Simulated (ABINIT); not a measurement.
# Run report: Sr₃SnO, geometry relaxation (part 3 of 3)

The same run, continued: Sr₃SnO (Pm-3m, 5 atoms in the cell); Kohn-Sham DFT of a periodic cell, PBEsol, PseudoDojo NC SR PBEsol v0.4.1 standard, no spin polarisation (ABINIT 10.8.3); cutoff 1142.88 eV, 4×4×4 k-mesh, fermi-dirac of 0.05 eV. The structure derives from an entry of the Crystallography Open Database.

Geometry of the input (Å; fractional positions):
```
5.1200  0.0000  0.0000
0.0000  5.1200  0.0000
0.0000  0.0000  5.1200
Sn 0.0000  0.0000  0.0000
Sr 0.5000  0.5000  0.0000
Sr 0.5000  0.0000  0.5000
Sr 0.0000  0.5000  0.5000
O  0.5000  0.5000  0.5000
```

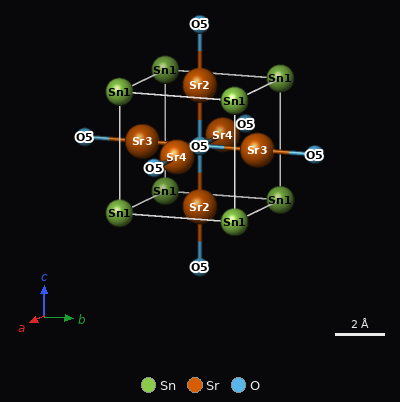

*The geometry at step 2 of the log (ball-and-stick view of the cell of the calculation, seen slightly off an axis; bonded neighbours outside the cell are drawn too; atoms are numbered from 1 in the order of the input).*

**The program's output, continued**
```
 cartesian forces (eV/Angstrom) at end:
    1     -0.00000000000000    -0.00000000000000    -0.00000000000000
    2     -0.00000000000000    -0.00000000000000    -0.00000000000000
    3     -0.00000000000000    -0.00000000000000    -0.00000000000000
    4     -0.00000000000000    -0.00000000000000    -0.00000000000000
    5     -0.00000000000000    -0.00000000000000    -0.00000000000000
 frms,max,avg= 0.0000000E+00 0.0000000E+00   0.000E+00  0.000E+00  0.000E+00 e/A
 length scales=  9.616152023981  9.616152023981  9.616152023981 bohr
              =  5.088648504218  5.088648504218  5.088648504218 angstroms
 Fermi (or HOMO) energy (hartree) =   0.27192   Average Vxc (hartree)=  -0.36064
 Eigenvalues (hartree) for nkpt=  10  k points:
 kpt#   1, nband= 30, wtk=  0.01563, kpt=  0.0000  0.0000  0.0000 (reduced coord)
  -1.04497   -1.03982   -1.03982   -0.48240   -0.48240   -0.48240   -0.48213   -0.48213
  -0.40564   -0.39920   -0.39920   -0.39920   -0.38127   -0.38127   -0.38127   -0.37333
  -0.37333   -0.37333    0.00120    0.13866    0.13866    0.13866    0.26180    0.26180
   0.27332    0.27332    0.27332    0.28877    0.28877    0.28877
      occupation numbers for kpt#   1
   2.00000    2.00000    2.00000    2.00000    2.00000    2.00000    2.00000    2.00000
   2.00000    2.00000    2.00000    2.00000    2.00000    2.00000    2.00000    2.00000
   2.00000    2.00000    2.00000    2.00000    2.00000    2.00000    1.99193    1.99193
   0.63755    0.63755    0.63755    0.00021    0.00021    0.00021
 prteigrs : prtvol=0 or 1, do not print more k-points.

--- !EnergyTerms
iteration_state     : {dtset: 1, itime: 4, icycle: 1, }
comment             : Components of total free energy in Hartree
kinetic             :  8.54406574334080E+01
hartree             :  3.93637967941347E+01
xc                  : -5.09928200611629E+01
Ewald energy        : -1.30901327837385E+02
psp_core            :  4.27731155543205E+00
local_psp           : -1.35850955139714E+02
non_local_psp       : -9.25876643576869E+00
internal            : -1.97922103691056E+02
'-kT*entropy'       : -1.28081325137743E-04
total_energy        : -1.97922231772381E+02
total_energy_eV     : -5.38573829542483E+03
band_energy         : -1.67779005734591E+01
...

 Cartesian components of stress tensor (hartree/bohr^3)
  sigma(1 1)=  1.13131291E-08  sigma(3 2)=  0.00000000E+00
  sigma(2 2)=  1.13131291E-08  sigma(3 1)=  0.00000000E+00
  sigma(3 3)=  1.13131291E-08  sigma(2 1)=  0.00000000E+00

-Cartesian components of stress tensor (GPa)         [Pressure= -3.3284E-04 GPa]
- sigma(1 1)=  3.32843750E-04  sigma(3 2)=  0.00000000E+00
- sigma(2 2)=  3.32843750E-04  sigma(3 1)=  0.00000000E+00
- sigma(3 3)=  3.32843750E-04  sigma(2 1)=  0.00000000E+00

== END DATASET(S) ==============================================================
================================================================================

 -outvars: echo values of variables after computation  --------
            acell      9.6161520240E+00  9.6161520240E+00  9.6161520240E+00 Bohr
           etotal     -1.9792223177E+02
            fcart     -0.0000000000E+00 -0.0000000000E+00 -0.0000000000E+00
                      -0.0000000000E+00 -0.0000000000E+00 -0.0000000000E+00
                      -0.0000000000E+00 -0.0000000000E+00 -0.0000000000E+00
                      -0.0000000000E+00 -0.0000000000E+00 -0.0000000000E+00
                      -0.0000000000E+00 -0.0000000000E+00 -0.0000000000E+00
           strten      1.1313129126E-08  1.1313129129E-08  1.1313129127E-08
                       0.0000000000E+00  0.0000000000E+00  0.0000000000E+00
           xangst      0.0000000000E+00  0.0000000000E+00  0.0000000000E+00
                       2.5443242521E+00  2.5443242521E+00  0.0000000000E+00
                       2.5443242521E+00  0.0000000000E+00  2.5443242521E+00
                       0.0000000000E+00  2.5443242521E+00  2.5443242521E+00
                       2.5443242521E+00  2.5443242521E+00  2.5443242521E+00
             xred      0.0000000000E+00  0.0000000000E+00  0.0000000000E+00
                       5.0000000000E-01  5.0000000000E-01  0.0000000000E+00
                       5.0000000000E-01  0.0000000000E+00  5.0000000000E-01
                       0.0000000000E+00  5.0000000000E-01  5.0000000000E-01
                       5.0000000000E-01  5.0000000000E-01  5.0000000000E-01
 Calculation completed.
```

**Trajectory as extended XYZ (Å, eV, eV/Å), 4 frames, from step=0 to step=3**
```
5
Lattice="5.1200 0.0000 0.0000 0.0000 5.1200 0.0000 0.0000 0.0000 5.1200" Properties=species:S:1:pos:R:3:forces:R:3 step=0 energy=-5385.73152
Sn    0.0000    0.0000    0.0000    0.0000   0.0000   0.0000
Sr    2.5600    2.5600    0.0000    0.0000   0.0000   0.0000
Sr    2.5600    0.0000    2.5600    0.0000   0.0000   0.0000
Sr    0.0000    2.5600    2.5600    0.0000   0.0000   0.0000
O     2.5600    2.5600    2.5600    0.0000   0.0000   0.0000
5
Lattice="5.1154 0.0000 0.0000 0.0000 5.1154 0.0000 0.0000 0.0000 5.1154" Properties=species:S:1:pos:R:3:forces:R:3 step=1 energy=-5385.73333
Sn    0.0000    0.0000    0.0000    0.0000   0.0000   0.0000
Sr    2.5577    2.5577    0.0000    0.0000   0.0000   0.0000
Sr    2.5577    0.0000    2.5577    0.0000   0.0000   0.0000
Sr    0.0000    2.5577    2.5577    0.0000   0.0000   0.0000
O     2.5577    2.5577    2.5577    0.0000   0.0000   0.0000
5
Lattice="5.0880 0.0000 0.0000 0.0000 5.0880 0.0000 0.0000 0.0000 5.0880" Properties=species:S:1:pos:R:3:forces:R:3 step=2 energy=-5385.73829
Sn    0.0000    0.0000    0.0000    0.0000   0.0000   0.0000
Sr    2.5440    2.5440    0.0000    0.0000   0.0000   0.0000
Sr    2.5440    0.0000    2.5440    0.0000   0.0000   0.0000
Sr    0.0000    2.5440    2.5440    0.0000   0.0000   0.0000
O     2.5440    2.5440    2.5440    0.0000   0.0000   0.0000
5
Lattice="5.0886 0.0000 0.0000 0.0000 5.0886 0.0000 0.0000 0.0000 5.0886" Properties=species:S:1:pos:R:3:forces:R:3 step=3 energy=-5385.73830
Sn    0.0000    0.0000    0.0000    0.0000   0.0000   0.0000
Sr    2.5443    2.5443    0.0000    0.0000   0.0000   0.0000
Sr    2.5443    0.0000    2.5443    0.0000   0.0000   0.0000
Sr    0.0000    2.5443    2.5443    0.0000   0.0000   0.0000
O     2.5443    2.5443    2.5443    0.0000   0.0000   0.0000
```

**Summary**

| quantity | value |
| --- | --- |
| outcome | converged |
| space group (tolerance 0.01 Å) | Pm-3m (221) |
| electrons treated | 50 |
| free energy | −5385.7383 eV |
| Fermi energy | 7.399 eV |
| gap on the k-point mesh | none (metallic) |
| pressure | 0.00 GPa |
| final volume | 131.77 Å³ |
| largest force (length of the vector) at the end | under 0.001 eV/Å |
| final cell | a = 5.089 Å, b = 5.089 Å, c = 5.089 Å, α = 90.00°, β = 90.00°, γ = 90.00° |
| hardware | 4 threads of Arm Neoverse V1, 24 GiB of memory available, shared host |
| wall time | 4.4 min (CPU time 18 min) |
| peak memory | 0.6 GiB |
